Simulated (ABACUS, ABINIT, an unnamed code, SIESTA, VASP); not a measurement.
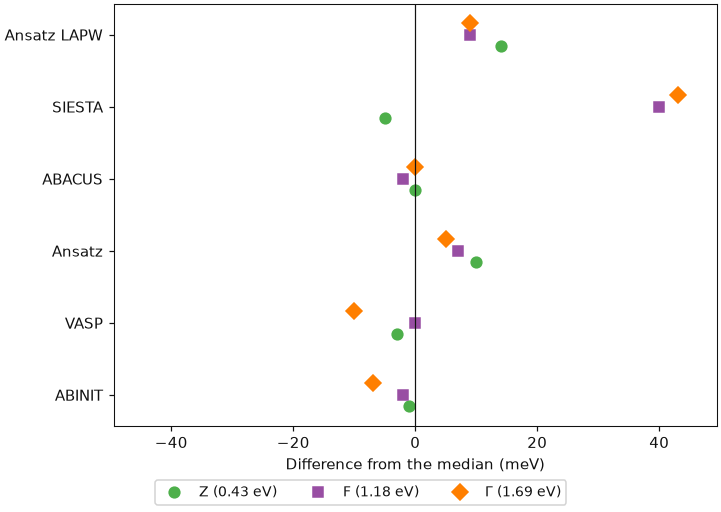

Lowest conduction level at each named k point, counted from the valence-band top at Z, for InSe, space group R3m, 4 atoms in the primitive cell; a = 4.000 Å, c = 25.320 Å (hexagonal axes). Six runs by five programs used PBE (no spin polarisation, no spin-orbit coupling) on the same cell and 8×8×8 k mesh. The plot shows each result less the median of the plane-wave and all-electron runs, which the legend gives. In reduced coordinates of the cell that was run, Z is (0.5, 0.5, 0.5) and F is (0.5, 0.5, 0).

### How well do the programs agree?

The plane-wave and all-electron programs (unnamed code, ABINIT, unnamed-code LAPW, VASP and ABACUS) agree within 20 meV at these points; their potentials differ as well, also in the shells treated as valence. SIESTA departs by up to +43 meV (at Γ).

```csv
program,kind,valence electrons,Z (eV),F (eV),Γ (eV)
ABINIT,plane waves,38,0.431,1.183,1.686
VASP,plane waves,38,0.429,1.185,1.683
unnamed code,plane waves,58,0.442,1.192,1.698
ABACUS,plane waves,58,0.432,1.183,1.693
SIESTA,local basis,58,0.427,1.225,1.736
unnamed-code LAPW,all-electron,–,0.446,1.194,1.702
```

Settings. JTH PAW PBE v2.0, 599 eV cutoff, Fermi-Dirac smearing of 0.05 eV (ABINIT 10.8.3 (patched build)). VASP PAW PBE potentials, release 64 (In_d, Se), 520 eV cutoff, Fermi-Dirac smearing of 0.05 eV (VASP). Unnamed-code PAW, 420 eV cutoff, Fermi-Dirac smearing of 0.05 eV (unnamed code). PseudoDojo NC SR 0.4.1 PBE standard, 1184 eV cutoff, Fermi-Dirac smearing of 0.05 eV (ABACUS 3.10.1). PseudoDojo 0.4 standard (PBE files), Fermi-Dirac smearing of 0.05 eV (SIESTA 5.4.2). all-electron LAPW, Fermi-Dirac smearing of 0.05 eV (unnamed code).

Spin-orbit coupling is left out, which matters for In and Se. LDA, GGA and most meta-GGA functionals understate gaps. SIESTA: the basis of atomic orbitals isn't converged, which shifts gaps and empty levels.

Wall time of the runs with 4 atoms in the input: PBE single point in the unnamed code (2 runs), 24 to 94 s each on 1 to 2 threads. They ran on various Arm Neoverse and Intel Xeon processors. The hosts were shared, so the times are rough. The unnamed code was a development build.
